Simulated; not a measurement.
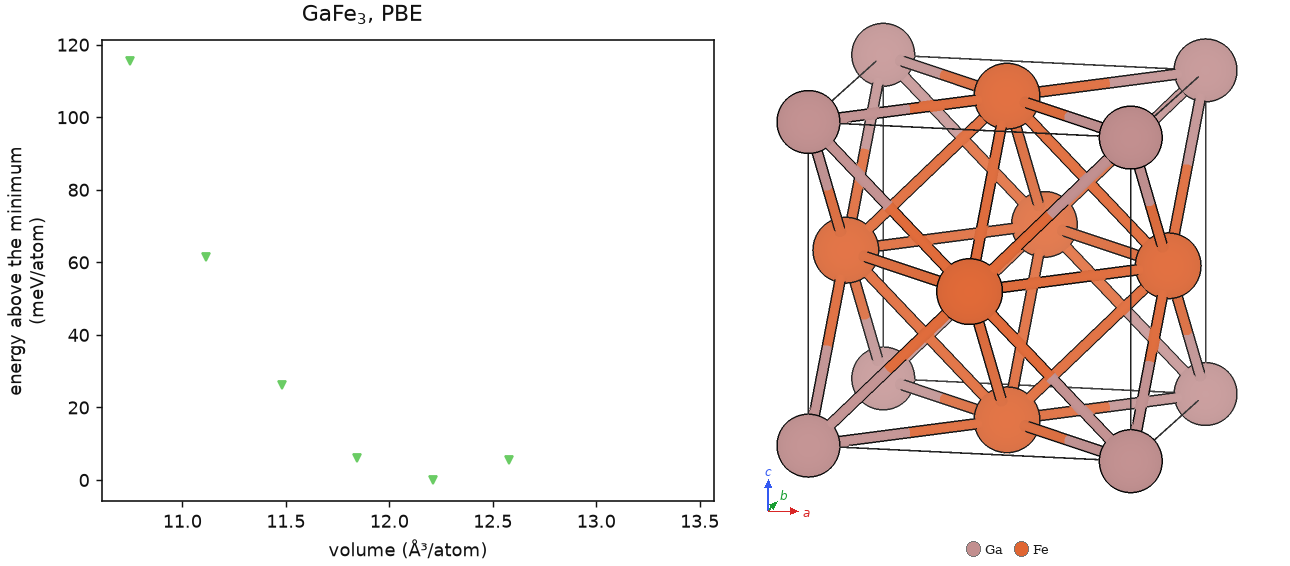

Plotted: energy above the minimum against volume for GaFe₃, space group Pm-3m (No. 221). The conventional cell is drawn beside the plot.

Cell as given: a = 3.656 Å, b = 3.656 Å, c = 3.656 Å, α = 90.00°, β = 90.00°, γ = 90.00°; 4 atoms.

Method: third-order Birch-Murnaghan fit to density functional energies at scaled volumes of the given relaxed cell, shape and atoms relaxed at each volume (as far as symmetry leaves them free); energies count from the fitted minimum; plane waves with PAW datasets, Γ-centred k mesh. Level: PBE, collinear spin. The state reached is ferromagnetic.

wave cutoff 420 eV; k mesh 12×12×12; occupations Gaussian; smearing width 0.1 eV.

The points at volume 12.945 Å³/atom and 13.434 Å³/atom are left out of the plot. What values does the calculation give there?

```json
{"volume (Å³/atom)": "12.945", "energy above the minimum (meV/atom)": "21.1"}
{"volume (Å³/atom)": "13.434", "energy above the minimum (meV/atom)": "55.2"}
```

Wall times with 4 atoms in the input, where recorded: PBE single point (7 runs), 23 to 34 s each on one thread of Arm Neoverse V2; PBE cell relaxation, 2.3 min on one thread of Arm Neoverse V1. The times give a sense of scale, and aren't a controlled comparison. The hosts were shared, so the times are rough. The program was a development build.
